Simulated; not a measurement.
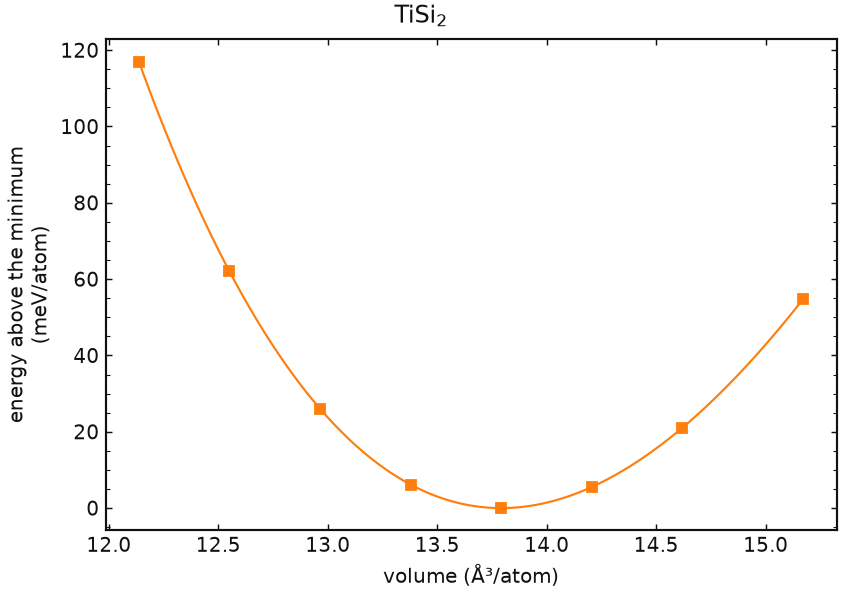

Caption: Energy above the minimum against volume for TiSi₂, space group Fddd (No. 70).

A third-order Birch–Murnaghan fit gives V0 = 13.79 Å³/atom, B0 = 151 GPa and B′ = 4.3. The energy above the minimum is 117.0 meV/atom at volume 12.137 Å³/atom and 54.8 meV/atom at 15.172 Å³/atom; the lowest computed point is at volume 13.792 Å³/atom (0.0 meV/atom). The solid is metallic at every point.

Method: third-order Birch-Murnaghan fit to density functional energies at scaled volumes of the given relaxed cell, shape and atoms relaxed at each volume (as far as symmetry leaves them free); energies count from the fitted minimum; plane waves with PAW datasets, Γ-centred k mesh. Level: PBEsol, no spin polarisation.

- wave cutoff: 420 eV
- k mesh: 10×10×10
- occupations: Gaussian
- smearing width: 0.1 eV

Starting cell:
```cif
data_structure
_symmetry_space_group_name_H-M 'P 1'
_symmetry_Int_Tables_number 1
_cell_length_a 5.8977
_cell_length_b 4.8698
_cell_length_c 4.7334
_cell_angle_alpha 75.764
_cell_angle_beta 53.163
_cell_angle_gamma 51.073
_cell_volume 82.75
loop_
_atom_site_label
_atom_site_type_symbol
_atom_site_fract_x
_atom_site_fract_y
_atom_site_fract_z
_atom_site_occupancy
Ti1 Ti 0.75000 0.75000 0.75000 1
Ti2 Ti 0.50000 0.50000 0.50000 1
Si1 Si 0.08617 0.41383 0.08617 1
Si2 Si 0.41383 0.08617 0.41383 1
Si3 Si 0.16383 0.83617 0.16383 1
Si4 Si 0.83617 0.16383 0.83617 1
```

Wall-clock times with 6 atoms in the input, where recorded: PBEsol fixed-volume relaxation (7 runs), 52 s to 2.6 min each on 1 to 2 threads; PBEsol cell relaxation, 2.9 min on one thread. They ran on various Arm Neoverse and Intel Xeon processors. The times give a sense of scale, and aren't a controlled comparison. The hosts were shared with other jobs. The program was a development build.
